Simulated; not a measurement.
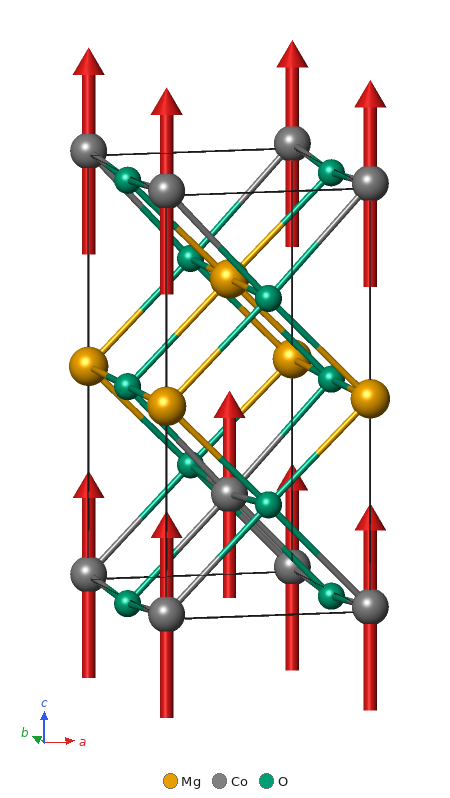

The image is a ball-and-stick drawing of a crystal, viewed slightly off an axis. The frame is the simulation cell; atoms at its boundary are shown with their periodic copies. Arrows are the site magnetic moments above 0.25 μB (those induced on non-metal atoms are left out); longer means larger, and red and blue are up and down (without spin-orbit coupling the axis itself is arbitrary).

This is the state reached for MgCoO$_{2}$. Method used: DFT PBE, scalar-relativistic, plane waves, PAW. It ran with wavefunction cutoff 420 eV, a 12×8×6 mesh of k-points, Gaussian smearing of 0.1 eV, collinear spins.

Name the magnetic order and give the moments.

Ferromagnetic (within this cell). Site moments: 2 Co +2.5 μB. The net spin moment of the whole cell is 6.0 μB, including what lies between the atoms and on sites without an arrow.

The structure was taken from a structure based on an entry of the Crystallography Open Database. What is shown is the relaxed result from DFT PBE, scalar-relativistic, plane waves, PAW.

The PBE cell relaxation behind this (8 atoms in its input) took 5 min on 2 threads of Intel Xeon 6975P-C (Granite Rapids), with a peak memory of 0.98 GiB. Command: `dft run input.yaml --threads 2 --pin off --max-ram 5120MiB --backend cpu --events-out ev --progress --plain --runs-dir out`. The host was shared with other jobs. The program was a development build.
